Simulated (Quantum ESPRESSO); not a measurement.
## Energy of Tl along an even scaling of the cell

System: Tl (P6₃/mmc, 4 atoms in the cell).
Method: Kohn-Sham DFT of a periodic cell, PBEsol, GBRV 1.5 PBEsol, no spin polarisation (Quantum ESPRESSO 7.5).

The 7 runs differ only in the geometry, by an even scaling of the cell at fixed fractional positions. The structure derives from a Materials Project entry.

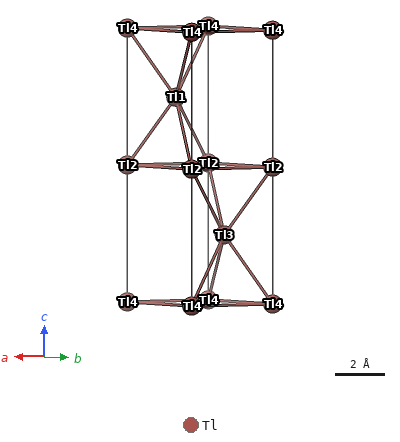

Figure 1. The structure of run 4 (ball-and-stick view of the cell of the calculation, seen at an oblique angle; atoms are numbered from 1 in the order of the input). An atom can appear more than once, as a periodic image.

### Input file of run 4
```
&CONTROL
  calculation = 'scf'
  prefix = 'pwscf'
  outdir = './tmp'
  pseudo_dir = './pseudo'
  tprnfor = .true.
  tstress = .true.
  disk_io = 'low'
/
&SYSTEM
  ibrav = 0
  celldm(1) = 8
  nat = 4
  ntyp = 1
  ecutwfc = 45
  ecutrho = 360
  nbnd = 36
  occupations = 'smearing'
  smearing = 'fd'
  degauss = 0.00367493
/
&ELECTRONS
  conv_thr = 8d-10
  electron_maxstep = 120
  mixing_beta = 0.5
/
ATOMIC_SPECIES
Tl   204.3800 tl_pbesol_v1.2.uspp.F.UPF
CELL_PARAMETERS alat
  0.8287955115293   0.0000000000000   0.0000000000000
 -0.4143977557646   0.7177579675093   0.0000000000000
  0.0000000000000   0.0000000000000   2.6611134223770
ATOMIC_POSITIONS crystal
Tl     0.6666666667    0.3333333333    0.7500000000
Tl     0.0000000000    0.0000000000    0.5000000000
Tl     0.3333333333    0.6666666667    0.2500000000
Tl     0.0000000000    0.0000000000    0.0000000000
K_POINTS automatic
9 9 3 0 0 0
```

### File pp_density.in of run 4
```
&INPUTPP
  prefix = 'pwscf'
  outdir = './tmp'
  filplot = 'density.dat'
  plot_num = 0
/
&PLOT
  nfile = 1
  filepp(1) = 'density.dat'
  iflag = 3
  output_format = 6
  fileout = 'density.cube'
/
```

### File pp_potential.in of run 4
```
&INPUTPP
  prefix = 'pwscf'
  outdir = './tmp'
  filplot = 'potential.dat'
  plot_num = 11
/
&PLOT
  nfile = 1
  filepp(1) = 'potential.dat'
  iflag = 3
  output_format = 6
  fileout = 'potential.cube'
/
```

Command:
```bash
OMP_NUM_THREADS=1 mpirun -n 2 pw.x -nk 2 -in pw.in > pw.out
OMP_NUM_THREADS=1 mpirun -n 1 pp.x -in pp_density.in > pp_density.out
OMP_NUM_THREADS=1 mpirun -n 1 pp.x -in pp_potential.in > pp_potential.out
```

Lattice vectors (Å) and fractional positions of run 4:
```
   3.508638    0.000000    0.000000
  -1.754319    3.038569    0.000000
   0.000000    0.000000   11.265605
Tl  0.666667  0.333333  0.750000
Tl  0.000000  0.000000  0.500000
Tl  0.333333  0.666667  0.250000
Tl  0.000000  0.000000  0.000000
```

Run 2 has the same physical settings and fractional positions; its lattice vectors (Å) are:
```
   3.461218    0.000000    0.000000
  -1.730609    2.997502    0.000000
   0.000000    0.000000   11.113348
```

### Results, with one run withheld

| run | volume per atom (Å³) | free energy per atom, from the lowest run given (meV) | pressure (GPa) |
| --- | --- | --- | --- |
| 1 | 28.225 | 0.00 | 0.04 |
| 2 | 28.825 | ? | ? |
| 3 | 29.426 | 3.42 | −1.41 |
| 4 | 30.026 | 8.81 | −1.99 |
| 5 | 30.627 | 16.25 | −2.50 |
| 6 | 31.227 | 25.42 | −2.93 |
| 7 | 31.828 | 36.14 | −3.30 |

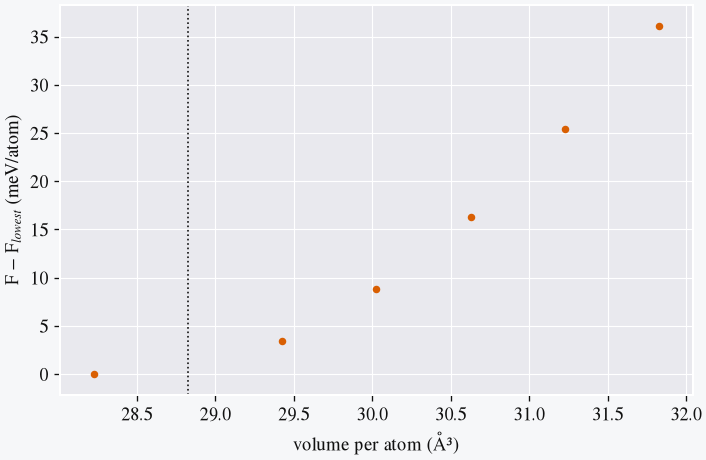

Figure 2. Free energy per atom of the runs given; the dotted line marks run 2.

What should run 2 give?

A cubic polynomial in V^(−2/3) (the Birch–Murnaghan form), fitted to the 6 runs given, misses them by under 0.01 meV per atom. With x = V^(−2/3) − 0.10315 Å⁻², it reads F = 10.597 − 5107.6 x + 5.8343e+05 x² + 4.8631e+06 x³ (meV per atom). At run 2 it gives 0.36 meV per atom, and the run itself gives 0.39. The slope of the fit gives a pressure −dF/dV of −0.47 GPa there, and the run prints −0.75 GPa. The two needn't agree exactly: the fit is approximate, and the printed stress is taken on a finite basis. The fit has its minimum at 28.447 Å³ per atom, where V d²F/dV² gives 37.1 GPa. Cell shape and fractional positions are held, so this is the stiffness under even scaling; the relaxed bulk modulus wasn't computed.

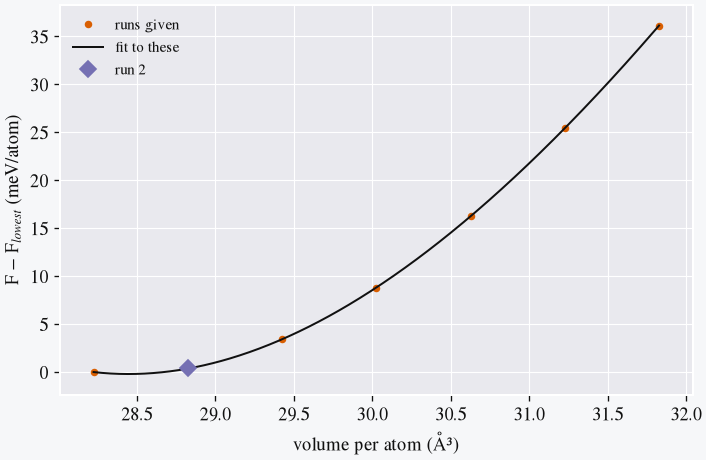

Figure 3. The fit and the withheld run.

### Some lines of the output (run 2)
```
[...]
     unit-cell volume          =     778.0903 (a.u.)^3
     number of k points=    24  Fermi-Dirac smearing, width (Ry)=  0.0037
     total energy              =    -578.84070552 Ry
     total energy              =    -578.84524966 Ry
     total energy              =    -578.84557618 Ry
     total energy              =    -578.84563369 Ry
     total energy              =    -578.84562475 Ry
     total energy              =    -578.84563426 Ry
     total energy              =    -578.84563460 Ry
     the Fermi energy is    10.3727 ev
!    total energy              =    -578.84563490 Ry
     The total energy is F=E-TS. E is the sum of the following terms:
     Computing stress (Cartesian axis) and pressure
          total   stress  (Ry/bohr**3)                   (kbar)     P=       -7.50
```

Notes on the run: negative rho. Spin–orbit coupling is left out, which matters for Tl.

Timing: 7 timed runs behind this (PBEsol single point; inputs of 4 atoms) needed 43 to 58 s of wall time each (median 48 s), on 2 MPI ranks of Arm Neoverse V1. The hosts were shared with other jobs, which can slow a run.
